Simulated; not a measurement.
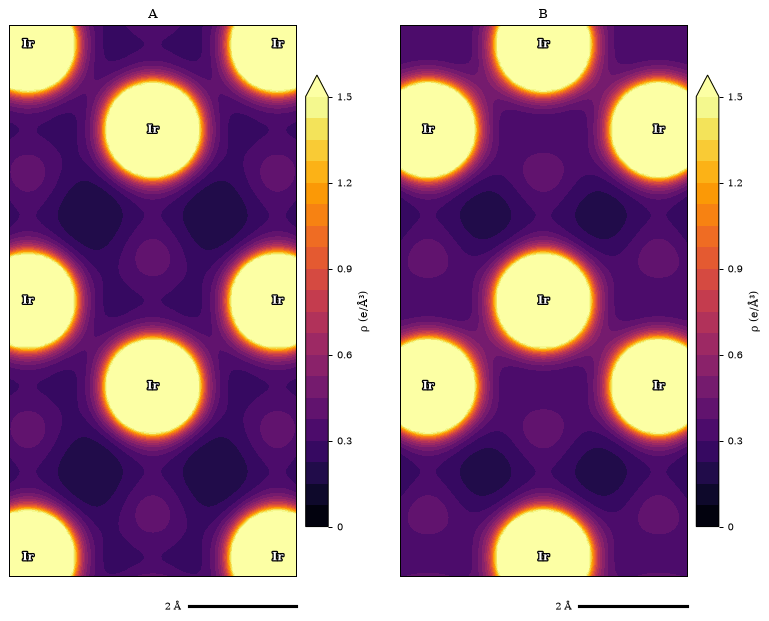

Ir. The valence charge density (pseudo) of two cells that differ in size and shape, on the (110) plane of each (indices in the axes of the calculation cell), at one length scale and on one colour scale; one has 14.0 and the other 15.2 Å³ an atom.

Space group P6₃/mmc; a cell that goes back to a database of computed crystals (as listed there, or changed since), not necessarily the ambient phase; computed without spin polarisation.

These are results of DFT r2SCAN, scalar-relativistic, plane waves, PAW, not measurements.

The density is the valence pseudo-density of a PAW calculation; it isn't the true density close to the nuclei.

Which is the denser cell? Describe the effect of the change.

Answer. Panel B is the smaller cell, by 8 % in volume. From the larger cell to the smaller, one Ir–Ir contact goes from 2.81 to 2.67 Å, and the density at its midpoint from 0.38 to 0.49 e/Å³; the pressure goes from −20 to 7 GPa.

Cost: of two timed runs behind this (r2SCAN single point; inputs of 2 atoms), the shorter needed 37 s of wall time and the longer 39 s, on one thread of Arm Neoverse N1. The hosts were shared, and the program was a development build.
